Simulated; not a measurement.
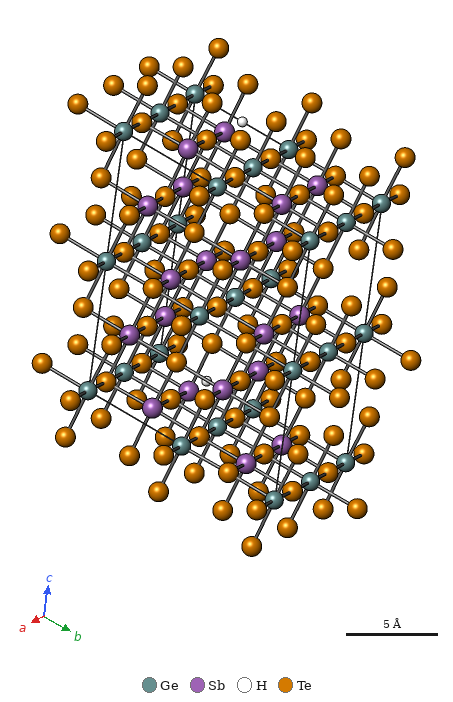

*The starting structure (ball-and-stick view of the cell of the calculation, seen slightly off an axis; bonded neighbours outside the cell are drawn too). An atom can appear more than once, as a periodic image.*

## Ge₈Sb₁₆Te₃₁H: geometry relaxation (part 1 of 4)

System: Ge₈Sb₁₆Te₃₁H (defect cell, 56 atoms in the cell).
Method: DFT PBE, scalar-relativistic, plane waves, PAW, spin-polarised.

The structure derives from a Materials Project entry. The run did not end well.

**What the program printed**
```
settings of this run that can trade accuracy for cost: output.eigenvalues: false. Do not mix this run's numbers with those of runs without the same settings; the input reference describes each key
Engine: dft, aarch64-unknown-linux-gnu
Pseudopotentials: kind: paw
Pseudopotential: Ge, paw, valence charge 14, recommended cutoff 420 eV (normal), Ge.paw
Pseudopotential: Sb, paw, valence charge 15, recommended cutoff 420 eV (normal), Sb.paw
Pseudopotential: H, paw, valence charge 1, recommended cutoff 420 eV (normal), H.paw
Pseudopotential: Te, paw, valence charge 16, recommended cutoff 420 eV (normal), Te.paw
Functional definition: PBE
  parameter kappa = 0.804
  parameter beta = 0.06672455060314922
  exchange = pbe_x(kappa = kappa, mu = beta*pi^2/3)
  correlation = pbe_c(beta = beta)
Crystal: 56 atoms, lattice volume = 1812.713 Å³
Basis set: ecut = 420 eV, 35385 PW (Γ), exchange–correlation on 180×180×200 points (8 copies of the dense FFT grid, shifted against one another)
Bands: 512, of which v1, the nominal top of the filled ones, is band 425 counted from 1 (424 counted from 0)
Symmetry: 1 space group operations
Space group: P1 (ITA 1), of the structure as read, at distance tolerance 1.2e-4 Å
Magnetic group: BNS 1.1 (UNI 1), of the structure as read, at distance tolerance 1.2e-4 Å
k-points: 1
Non-local potential: Ge, projectors of the file, l = 0: 2, l = 1: 2, l = 2: 3, l = 3: 1
Non-local potential: Sb, projectors of the file, l = 0: 2, l = 1: 2, l = 2: 2, l = 3: 2
Non-local potential: H, projectors of the file, l = 0: 2, l = 1: 1
Non-local potential: Te, projectors of the file, l = 0: 2, l = 1: 2, l = 2: 2, l = 3: 2
PAW form: soft (Blöchl's): semilocal exchange-correlation on the pseudo side does not see the compensation charge
PAW one-centre angular grid: Ge, 590 points (default); XC on 64 Gauss nodes
PAW one-centre angular grid: Sb, 590 points (default); XC on 64 Gauss nodes
PAW one-centre angular grid: H, 110 points (default); XC on 64 Gauss nodes
PAW one-centre angular grid: Te, 590 points (default); XC on 64 Gauss nodes
Starting moments: Σ|m| = 3 μB on 6 of 56 sites
Initial wavefunctions: pseudopotential atomic-orbital guess
Functional: x = pbe(κ = 0.804, μ = 0.2195149727645171), c = pbe(β = 0.06672455060314922)
iter 1 solved again at ethr=1.89e-3 eV; its pass at ethr=3.10e-3 eV (dr2=1.60e1 eV) is discarded
SCF iter   1: F=—  HF=-354492.689201 eV  |F-HF|=—  |Δ(HF+E_count)|=         —  Δρ=1.39e-2 (↑1.39e-2 ↓1.28e-2)  dr2=1.59e1  dr2_m=1.57e0  M=0.485 μB ∫|m|=0.816 μB  β_m=0.30  ethr=1.89e-3  ⟨swp⟩=6.5  Hψ=5752  notcnv=0
preconditioner: auto → Resta (q_TF=auto, 2.404 Å⁻¹)  ε∞=4.4  [insulator: Δε(μ)=0.174 eV  Ē_g=8.175 eV  σ=0.050 eV  W_gap=0.65  n_scr=436 (ndim 8)  ℏωp=15.1 eV  f_vac=0.039  D(μ)=42.65/eV (n_scr^D=262)  ε∞_Penn≈4.4]
spin=Collinear: Resta preconditioning applied to the charge; magnetization (m = ρ↑ − ρ↓) channel mixes plain (no charge-response kernel on spin).
SCF iter   2: F=—  HF=-354490.375442 eV  |F-HF|=—  |Δ(HF+E_count)|=    2.31e0  Δρ=9.39e-3 (↑9.39e-3 ↓8.90e-3)  dr2=5.79e0  dr2_m=7.84e-1  M=0.410 μB ∫|m|=0.752 μB  β_m=0.30  ethr=1.87e-3  ⟨swp⟩=2.0  Hψ=1193  notcnv=0  defer=56
SCF iter   3: F=—  HF=-354489.465133 eV  |F-HF|=—  |Δ(HF+E_count)|=   9.10e-1  Δρ=5.64e-3 (↑5.40e-3 ↓5.64e-3)  dr2=6.27e-1  dr2_m=3.93e-1  M=0.493 μB ∫|m|=0.771 μB  β_m=0.30  ethr=6.82e-4  ⟨swp⟩=3.0  Hψ=1338  notcnv=0  defer=144
SCF iter   4: F=—  HF=-354489.490871 eV  |F-HF|=—  |Δ(HF+E_count)|=   2.57e-2  Δρ=3.89e-3 (↑3.89e-3 ↓3.83e-3)  dr2=3.19e-1  dr2_m=1.99e-1  M=0.467 μB ∫|m|=0.694 μB  β_m=0.30  ethr=7.39e-5  ⟨swp⟩=2.0  Hψ=1316  notcnv=0  defer=144
SCF iter   5: F=—  HF=-354489.518510 eV  |F-HF|=—  |Δ(HF+E_count)|=   2.76e-2  Δρ=2.59e-3 (↑2.59e-3 ↓2.50e-3)  dr2=4.58e-2  dr2_m=1.01e-1  M=0.486 μB ∫|m|=0.676 μB  β_m=0.30  ethr=3.76e-5  ⟨swp⟩=2.0  Hψ=1132  notcnv=0  defer=144
SCF iter   6: F=—  HF=-354489.536178 eV  |F-HF|=—  |Δ(HF+E_count)|=   1.77e-2  Δρ=1.82e-3 (↑1.82e-3 ↓1.82e-3)  dr2=1.91e-2  dr2_m=5.23e-2  M=0.474 μB ∫|m|=0.649 μB  β_m=0.30  ethr=5.39e-6  ⟨swp⟩=2.0  Hψ=1218  notcnv=0  defer=144
SCF iter   7: F=—  HF=-354489.544956 eV  |F-HF|=—  |Δ(HF+E_count)|=   8.78e-3  Δρ=1.29e-3 (↑1.29e-3 ↓1.29e-3)  dr2=2.34e-3  dr2_m=2.75e-2  M=0.462 μB ∫|m|=0.624 μB  β_m=0.30  ethr=2.25e-6  ⟨swp⟩=2.0  Hψ=1086  notcnv=0  defer=144
Mixer restart at iter 7: flushing history
spin-set hold released at iteration 7 (site moments contracting): the magnetisation degrees of freedom join the quasi-Newton model from the next iteration; the mixer history was flushed
SCF iter   8: F=—  HF=-354489.550313 eV  |F-HF|=—  |Δ(HF+E_count)|=   5.36e-3  Δρ=9.54e-4 (↑9.42e-4 ↓9.54e-4)  dr2=1.33e-3  dr2_m=1.48e-2  M=0.461 μB ∫|m|=0.609 μB  β_m=0.65  ethr=2.75e-7  ⟨swp⟩=2.0  Hψ=1120  notcnv=0  defer=144
SCF iter   9: F=—  HF=-354489.561795 eV  |F-HF|=—  |Δ(HF+E_count)|=   1.15e-2  Δρ=2.36e-4 (↑2.36e-4 ↓2.07e-4)  dr2=5.63e-3  dr2_m=7.09e-4  M=0.475 μB ∫|m|=0.573 μB  β_m=0.66  ethr=1.57e-7  ⟨swp⟩=4.0  Hψ=1392  notcnv=0  defer=144
SCF iter  10: F=—  HF=-354489.562271 eV  |F-HF|=—  |Δ(HF+E_count)|=   4.76e-4  Δρ=1.78e-4 (↑1.78e-4 ↓1.75e-4)  dr2=7.56e-4  dr2_m=5.01e-4  M=0.493 μB ∫|m|=0.580 μB  β_m=0.83  ethr=1.57e-7  ⟨swp⟩=2.0  Hψ=1245  notcnv=0  defer=144
SCF iter  11: F=—  HF=-354489.563903 eV  |F-HF|=—  |Δ(HF+E_count)|=   1.63e-3  Δρ=1.12e-4 (↑1.12e-4 ↓1.09e-4)  dr2=2.72e-3  dr2_m=1.42e-4  M=0.554 μB ∫|m|=0.617 μB  β_m=0.69  ethr=8.90e-8  ⟨swp⟩=3.0  Hψ=1289  notcnv=0  defer=144  recentre
SCF iter  12: F=—  HF=-354489.564135 eV  |F-HF|=—  |Δ(HF+E_count)|=   2.32e-4  Δρ=6.12e-5 (↑5.27e-5 ↓6.12e-5)  dr2=3.78e-4  dr2_m=4.83e-5  M=0.593 μB ∫|m|=0.650 μB  β_m=0.67  ethr=8.90e-8  ⟨swp⟩=2.5  Hψ=1249  notcnv=0  defer=144
SCF iter  13: F=—  HF=-354489.564290 eV  |F-HF|=—  |Δ(HF+E_count)|=   1.55e-4  Δρ=4.36e-5 (↑4.02e-5 ↓4.36e-5)  dr2=8.78e-5  dr2_m=2.74e-5  M=0.641 μB ∫|m|=0.696 μB  β_m=0.75  ethr=4.46e-8  ⟨swp⟩=2.0  Hψ=1105  notcnv=0  defer=144
SCF iter  14: F=—  HF=-354489.564396 eV  |F-HF|=—  |Δ(HF+E_count)|=   1.06e-4  Δρ=4.07e-5 (↑3.85e-5 ↓4.07e-5)  dr2=6.35e-6  dr2_m=2.56e-5  M=0.695 μB ∫|m|=0.756 μB  β_m=0.88  ethr=7.36e-9  ⟨swp⟩=4.0  Hψ=2215  notcnv=0
SCF iter  15: F=—  HF=-354489.564524 eV  |F-HF|=—  |Δ(HF+E_count)|=   1.28e-4  Δρ=4.03e-5 (↑4.03e-5 ↓3.96e-5)  dr2=1.09e-5  dr2_m=2.61e-5  M=0.761 μB ∫|m|=0.828 μB  β_m=0.94  ethr=7.48e-10  ⟨swp⟩=3.5  Hψ=2188  notcnv=0
SCF iter  16: F=—  HF=-354489.564711 eV  |F-HF|=—  |Δ(HF+E_count)|=   1.87e-4  Δρ=4.11e-5 (↑3.81e-5 ↓4.11e-5)  dr2=1.48e-5  dr2_m=2.55e-5  M=0.858 μB ∫|m|=0.934 μB  β_m=0.97  ethr=7.48e-10  ⟨swp⟩=4.0  Hψ=2455  notcnv=0
SCF iter  17: F=—  HF=-354489.564906 eV  |F-HF|=—  |Δ(HF+E_count)|=   1.95e-4  Δρ=3.79e-5 (↑3.71e-5 ↓3.79e-5)  dr2=5.52e-6  dr2_m=2.29e-5  M=0.960 μB ∫|m|=1.046 μB  β_m=0.98  ethr=7.48e-10  ⟨swp⟩=4.0  Hψ=2419  notcnv=0
SCF iter  18: F=—  HF=-354489.565053 eV  |F-HF|=—  |Δ(HF+E_count)|=   1.47e-4  Δρ=3.46e-5 (↑3.44e-5 ↓3.46e-5)  dr2=8.75e-6  dr2_m=1.93e-5  M=1.039 μB ∫|m|=1.134 μB  β_m=0.23  ethr=6.50e-10  ⟨swp⟩=3.5  Hψ=2193  notcnv=0
SCF iter  19: F=—  HF=-354489.565196 eV  |F-HF|=—  |Δ(HF+E_count)|=   1.43e-4  Δρ=3.00e-5 (↑2.95e-5 ↓3.00e-5)  dr2=3.79e-6  dr2_m=1.42e-5  M=1.125 μB ∫|m|=1.230 μB  β_m=0.38  ethr=6.50e-10  ⟨swp⟩=4.0  Hψ=2406  notcnv=0
SCF iter  20: F=—  HF=-354489.565412 eV  |F-HF|=—  |Δ(HF+E_count)|=   2.16e-4  Δρ=1.70e-5 (↑1.70e-5 ↓1.52e-5)  dr2=3.62e-6  dr2_m=3.84e-6  M=1.319 μB ∫|m|=1.449 μB  β_m=1.00  ethr=4.46e-10  ⟨swp⟩=4.0  Hψ=2701  notcnv=0
SCF iter  21: F=—  HF=-354489.565444 eV  |F-HF|=—  |Δ(HF+E_count)|=   3.24e-5  Δρ=1.25e-5 (↑1.25e-5 ↓1.01e-5)  dr2=8.71e-6  dr2_m=1.84e-6  M=1.388 μB ∫|m|=1.529 μB  β_m=1.00  ethr=4.27e-10  ⟨swp⟩=3.5  Hψ=2174  notcnv=0
SCF iter  22: F=—  HF=-354489.565408 eV  |F-HF|=—  |Δ(HF+E_count)|=   3.63e-5  Δρ=1.65e-5 (↑1.65e-5 ↓1.57e-5)  dr2=2.10e-5  dr2_m=3.72e-6  M=1.303 μB ∫|m|=1.436 μB  β_m=0.78  ethr=4.27e-10  ⟨swp⟩=4.0  Hψ=2482  notcnv=0  recentre
SCF iter  23: F=—  HF=-354489.565452 eV  |F-HF|=—  |Δ(HF+E_count)|=   4.40e-5  Δρ=7.46e-6 (↑7.46e-6 ↓7.41e-6)  dr2=2.70e-6  dr2_m=8.44e-7  M=1.384 μB ∫|m|=1.528 μB  β_m=0.89  ethr=4.27e-10  ⟨swp⟩=4.0  Hψ=2393  notcnv=0
SCF iter  24: F=-354489.565457 eV  HF=-354489.565460 eV  |F-HF|=2.63e-6  |Δ(HF+E_count)|=   7.54e-6  Δρ=5.99e-6 (↑5.88e-6 ↓5.99e-6)  dr2=4.14e-6  dr2_m=4.44e-7  M=1.443 μB ∫|m|=1.596 μB  ethr=3.18e-10  ⟨swp⟩=3.5  Hψ=2187  notcnv=0
SCF 1 converged in 24 iterations: F = -354489.565457 eV  dr2 = 4.14e-6
  greatest PAW one-centre occupation: 0.998 electrons in one spin orbital (limit 2), on the Ge atom at site 6 (counted from 0), in its partial waves of l = 2
relax step   1: F+E_penalty+E_count = -354489.56545697 eV  Δ(F+E_penalty+E_count) = +0.000e0 eV  max|allowed force component| = 1.009e0 eV/Å  Δτ_max = 0.0000 Å  (24 SCF iters, dr2 threshold 6.25e-5 eV, accepted)
Initial density: handed on by an earlier stage of this run
Starting moments: Σ|m| = 3 μB on 6 of 56 sites; this step starts from the density that it was given
Initial wavefunctions: those handed on with the density
iter 1 solved again at ethr=3.57e-5 eV; its pass at ethr=3.10e-3 eV (dr2=3.03e-1 eV) is discarded
SCF iter   1: F=—  HF=-354490.502819 eV  |F-HF|=—  |Δ(HF+E_count)|=         —  Δρ=2.27e-3 (↑2.11e-3 ↓2.27e-3)  dr2=3.04e-1  dr2_m=5.16e-2  M=0.854 μB ∫|m|=1.206 μB  β_m=0.30  ethr=3.57e-5  ⟨swp⟩=2.0  Hψ=3572  notcnv=0  defer=143
preconditioner: auto → Resta (q_TF=auto, 2.404 Å⁻¹)  ε∞=4.4  [insulator: Δε(μ)=0.059 eV  Ē_g=8.135 eV  σ=0.050 eV  W_gap=0.59  n_scr=436 (ndim 8)  ℏωp=15.1 eV  f_vac=0.056  D(μ)=20.32/eV (n_scr^D=92)  ε∞_Penn≈4.4]
spin=Collinear: Resta preconditioning applied to the charge; magnetization (m = ρ↑ − ρ↓) channel mixes plain (no charge-response kernel on spin).
SCF iter   2: F=—  HF=-354490.494280 eV  |F-HF|=—  |Δ(HF+E_count)|=   8.54e-3  Δρ=1.61e-3 (↑1.49e-3 ↓1.61e-3)  dr2=1.04e-1  dr2_m=2.64e-2  M=0.833 μB ∫|m|=1.154 μB  β_m=0.55  ethr=3.57e-5  ⟨swp⟩=2.0  Hψ=1055  notcnv=0  defer=143
SCF iter   3: F=—  HF=-354490.511990 eV  |F-HF|=—  |Δ(HF+E_count)|=   1.77e-2  Δρ=4.73e-4 (↑4.55e-4 ↓4.73e-4)  dr2=5.03e-2  dr2_m=1.65e-3  M=0.764 μB ∫|m|=1.014 μB  β_m=0.54  ethr=1.22e-5  ⟨swp⟩=2.0  Hψ=1278  notcnv=0  defer=143
SCF iter   4: F=—  HF=-354490.511673 eV  |F-HF|=—  |Δ(HF+E_count)|=   3.17e-4  Δρ=2.26e-4 (↑2.23e-4 ↓2.26e-4)  dr2=1.09e-2  dr2_m=2.86e-4  M=0.741 μB ∫|m|=0.967 μB  β_m=0.56  ethr=5.92e-6  ⟨swp⟩=2.0  Hψ=1092  notcnv=0  defer=145
SCF iter   5: F=—  HF=-354490.512311 eV  |F-HF|=—  |Δ(HF+E_count)|=   6.38e-4  Δρ=1.02e-4 (↑9.88e-5 ↓1.02e-4)  dr2=2.76e-3  dr2_m=5.01e-5  M=0.712 μB ∫|m|=0.917 μB  β_m=0.53  ethr=1.28e-6  ⟨swp⟩=2.0  Hψ=1040  notcnv=0  defer=145
SCF iter   6: F=—  HF=-354490.512408 eV  |F-HF|=—  |Δ(HF+E_count)|=   9.63e-5  Δρ=5.75e-5 (↑5.62e-5 ↓5.75e-5)  dr2=1.73e-4  dr2_m=2.93e-5  M=0.692 μB ∫|m|=0.885 μB  β_m=0.66  ethr=3.25e-7  ⟨swp⟩=2.0  Hψ=1056  notcnv=0  defer=145
SCF iter   7: F=—  HF=-354490.512595 eV  |F-HF|=—  |Δ(HF+E_count)|=   1.88e-4  Δρ=3.22e-5 (↑3.22e-5 ↓3.15e-5)  dr2=7.11e-5  dr2_m=1.23e-5  M=0.665 μB ∫|m|=0.843 μB  β_m=0.70  ethr=2.03e-8  ⟨swp⟩=2.0  Hψ=1251  notcnv=0  defer=145
iter 8 did not close the SCF: its close was put off for a magnetic moment that had not settled (scf_convergence_deferred on its scf_iter line)
SCF iter   8: F=-354490.512670 eV  HF=-354490.512667 eV  |F-HF|=3.36e-6  |Δ(HF+E_count)|=   7.19e-5  Δρ=2.11e-5 (↑2.02e-5 ↓2.11e-5)  dr2=2.12e-5  dr2_m=6.40e-6  M=0.641 μB ∫|m|=0.808 μB  β_m=0.80  ethr=7.49e-9  ⟨swp⟩=3.0  Hψ=2182  notcnv=0
iter 9 did not close the SCF: its close was put off for a magnetic moment that had not settled (scf_convergence_deferred on its scf_iter line)
SCF iter   9: F=-354490.512698 eV  HF=-354490.512702 eV  |F-HF|=4.12e-6  |Δ(HF+E_count)|=   3.52e-5  Δρ=1.60e-5 (↑1.60e-5 ↓1.57e-5)  dr2=1.61e-5  dr2_m=3.83e-6  M=0.622 μB ∫|m|=0.780 μB  β_m=0.89  ethr=2.50e-9  ⟨swp⟩=1.0  Hψ=2282  notcnv=0
iter 10 did not close the SCF: its close was put off for a magnetic moment that had not settled (scf_convergence_deferred on its scf_iter line)
SCF iter  10: F=-354490.512726 eV  HF=-354490.512725 eV  |F-HF|=1.15e-6  |Δ(HF+E_count)|=   2.26e-5  Δρ=1.27e-5 (↑1.27e-5 ↓1.18e-5)  dr2=5.49e-6  dr2_m=2.33e-6  M=0.603 μB ∫|m|=0.754 μB  β_m=0.94  ethr=1.89e-9  ⟨swp⟩=1.0  Hψ=2290  notcnv=0
iter 11 did not close the SCF: its close was put off for a magnetic moment that had not settled (scf_convergence_deferred on its scf_iter line)
SCF iter  11: F=-354490.512738 eV  HF=-354490.512744 eV  |F-HF|=5.99e-6  |Δ(HF+E_count)|=   1.97e-5  Δρ=9.90e-6 (↑9.90e-6 ↓9.02e-6)  dr2=9.37e-6  dr2_m=1.19e-6  M=0.581 μB ∫|m|=0.724 μB  β_m=0.83  ethr=6.47e-10  ⟨swp⟩=1.0  Hψ=2692  notcnv=0
SCF iter  12: F=-354490.512757 eV  HF=-354490.512757 eV  |F-HF|=4.39e-7  |Δ(HF+E_count)|=   1.23e-5  Δρ=5.80e-6 (↑5.80e-6 ↓5.71e-6)  dr2=1.35e-6  dr2_m=4.91e-7  M=0.556 μB ∫|m|=0.691 μB  ethr=6.47e-10  ⟨swp⟩=1.0  Hψ=2334  notcnv=0
SCF 2 converged in 12 iterations: F = -354490.512757 eV  dr2 = 1.35e-6
relax step   2: F+E_penalty+E_count = -354490.51275724 eV  Δ(F+E_penalty+E_count) = -9.473e-1 eV  max|allowed force component| = 6.036e-1 eV/Å  Δτ_max = 0.1949 Å  (12 SCF iters, dr2 threshold 6.36e-5 eV, accepted)
[... from here on the SCF iterations and repeated set-up lines of each step are left out, up to the last step ...]
SCF 3 converged in 9 iterations: F = -354491.614076 eV  dr2 = 6.92e-6
relax step   3: F+E_penalty+E_count = -354491.61407611 eV  Δ(F+E_penalty+E_count) = -1.101e0 eV  max|allowed force component| = 1.602e0 eV/Å  Δτ_max = 0.1989 Å  (9 SCF iters, dr2 threshold 2.28e-5 eV, accepted)
SCF 4 converged in 10 iterations: F = -354492.504630 eV  dr2 = 4.00e-6
relax step   4: F+E_penalty+E_count = -354492.50462985 eV  Δ(F+E_penalty+E_count) = -8.906e-1 eV  max|allowed force component| = 9.451e-1 eV/Å  Δτ_max = 0.1941 Å  (10 SCF iters, dr2 threshold 1.00e-4 eV, accepted)
SCF 5 converged in 9 iterations: F = -354493.580381 eV  dr2 = 3.21e-5
relax step   5: F+E_penalty+E_count = -354493.58038052 eV  Δ(F+E_penalty+E_count) = -1.076e0 eV  max|allowed force component| = 7.121e-1 eV/Å  Δτ_max = 0.1923 Å  (9 SCF iters, dr2 threshold 1.00e-4 eV, accepted)
SCF 6 converged in 8 iterations: F = -354494.639424 eV  dr2 = 1.89e-5
relax step   6: F+E_penalty+E_count = -354494.63942363 eV  Δ(F+E_penalty+E_count) = -1.059e0 eV  max|allowed force component| = 7.558e-1 eV/Å  Δτ_max = 0.1901 Å  (8 SCF iters, dr2 threshold 1.00e-4 eV, accepted)
SCF 7 converged in 7 iterations: F = -354495.556599 eV  dr2 = 5.60e-5
relax step   7: F+E_penalty+E_count = -354495.55659864 eV  Δ(F+E_penalty+E_count) = -9.172e-1 eV  max|allowed force component| = 6.480e-1 eV/Å  Δτ_max = 0.1953 Å  (7 SCF iters, dr2 threshold 1.00e-4 eV, accepted)
SCF 8 converged in 8 iterations: F = -354496.307439 eV  dr2 = 3.51e-5
relax step   8: F+E_penalty+E_count = -354496.30743878 eV  Δ(F+E_penalty+E_count) = -7.508e-1 eV  max|allowed force component| = 2.912e0 eV/Å  Δτ_max = 0.1960 Å  (8 SCF iters, dr2 threshold 1.00e-4 eV, accepted)
SCF 9 converged in 7 iterations: F = -354497.171878 eV  dr2 = 6.35e-5
relax step   9: F+E_penalty+E_count = -354497.17187797 eV  Δ(F+E_penalty+E_count) = -8.644e-1 eV  max|allowed force component| = 1.523e0 eV/Å  Δτ_max = 0.1938 Å  (7 SCF iters, dr2 threshold 1.00e-4 eV, accepted)
SCF 10 converged in 7 iterations: F = -354497.648456 eV  dr2 = 5.85e-5
relax step  10: F+E_penalty+E_count = -354497.64845643 eV  Δ(F+E_penalty+E_count) = -4.766e-1 eV  max|allowed force component| = 2.466e-1 eV/Å  Δτ_max = 0.1949 Å  (7 SCF iters, dr2 threshold 1.00e-4 eV, accepted)
SCF 11 converged in 9 iterations: F = -354497.891644 eV  dr2 = 1.08e-6
relax step  11: F+E_penalty+E_count = -354497.89164409 eV  Δ(F+E_penalty+E_count) = -2.432e-1 eV  max|allowed force component| = 3.276e-1 eV/Å  Δτ_max = 0.1950 Å  (9 SCF iters, dr2 threshold 3.80e-6 eV, accepted)
SCF 12 converged in 8 iterations: F = -354498.108145 eV  dr2 = 5.53e-6
relax step  12: F+E_penalty+E_count = -354498.10814498 eV  Δ(F+E_penalty+E_count) = -2.165e-1 eV  max|allowed force component| = 2.196e-1 eV/Å  Δτ_max = 0.1909 Å  (8 SCF iters, dr2 threshold 6.71e-6 eV, accepted)
SCF 13 converged in 8 iterations: F = -354498.391996 eV  dr2 = 1.22e-5
relax step  13: F+E_penalty+E_count = -354498.39199615 eV  Δ(F+E_penalty+E_count) = -2.839e-1 eV  max|allowed force component| = 1.944e-1 eV/Å  Δτ_max = 0.1954 Å  (8 SCF iters, dr2 threshold 2.17e-5 eV, accepted)
SCF 14 converged in 15 iterations: F = -354498.658691 eV  dr2 = 1.99e-8
relax step  14: F+E_penalty+E_count = -354498.65869139 eV  Δ(F+E_penalty+E_count) = -2.667e-1 eV  max|allowed force component| = 3.693e-1 eV/Å  Δτ_max = 0.1912 Å  (15 SCF iters, dr2 threshold 1.70e-5 eV, accepted)
SCF 15 converged in 15 iterations: F = -354498.916079 eV  dr2 = 1.75e-8
relax step  15: F+E_penalty+E_count = -354498.91607942 eV  Δ(F+E_penalty+E_count) = -2.574e-1 eV  max|allowed force component| = 2.815e-1 eV/Å  Δτ_max = 0.1948 Å  (15 SCF iters, accepted)
SCF 16 converged in 18 iterations: F = -354499.193865 eV  dr2 = 6.92e-10
```

Timing: the run behind this (56 atoms in its input) lasted 21 min of wall time on 8 threads of Arm Neoverse V1, with a peak memory of 4.8 GiB. The command was `dft run input.yaml --threads 8 --pin off --max-ram 16384MiB --backend cpu --events-out ev --progress --plain --runs-dir out`. The host was shared, and the program was a development build.
